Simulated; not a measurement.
System: H.

The calculation's input:

```
crystal:
  lattice:
    - [3.7097352756, -3.7097352756, 0.0]
    - [3.7097352756, 3.7097352756, 0.0]
    - [-3.7097352756, 0.0, 4.5711281958]
  atoms:
    - { symbol: H, position: [0.458945536, 0.458945536, 0.917891072] }
    - { symbol: H, position: [0.208945536, 0.708945536, 0.417891072] }
    - { symbol: H, position: [0.958945536, 0.958945536, 0.917891072] }
    - { symbol: H, position: [0.708945536, 0.208945536, 0.417891072] }
    - { symbol: H, position: [0.041054464, 0.041054464, 0.082108928] }
    - { symbol: H, position: [0.791054464, 0.291054464, 0.582108928] }
    - { symbol: H, position: [0.541054464, 0.541054464, 0.082108928] }
    - { symbol: H, position: [0.291054464, 0.791054464, 0.582108928] }
basis:
  ecutwfc: 420
kpoints:
  mp_grid: { grid: [6, 6, 6] }
hamiltonian:
  xc: pbe
scf:
  occupations: { method: gaussian, width: 0.05 }
output:
  forces: true
  stress: true
  eigenvalues: true
  write_density: true
  write_potential: true
  elf: true
  volumetric_format: npy
```

Run with:

```sh
dft run input.yaml --threads 1 --pin off --max-ram 2560MiB --backend cpu --events-out ev --progress --plain --runs-dir out
```

Space group I4/mmm; a cell that goes back to a database of computed crystals (as listed there, or changed since), not necessarily the ambient phase.

Method: DFT PBE, scalar-relativistic, plane waves, PAW.

What will maps of the valence pseudo-density show?

Answer. H–H (0.75 Å): ρ is about 1.8 e/Å³ halfway.

Does the calculation make it a metal, or give it a gap?

Answer. It is gapped, with a Kohn–Sham gap of 9.3 eV on the k-point mesh (the band edges may lie off the mesh, which would make the gap smaller).

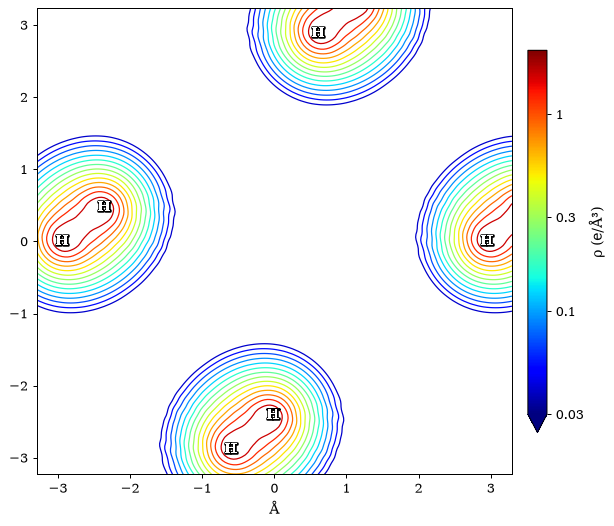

Computed valence pseudo-density on the (11̄0) plane of the calculation cell. 

Core electrons are frozen (PAW), and the valence fields are smoothed inside the atomic spheres.

Time and hardware: the PBE single point behind this (8 atoms in its input) took 2.7 s of wall time on one thread of Arm Neoverse V1, with a peak memory of 0.31 GiB. The host was shared with other jobs. The program was a development build.
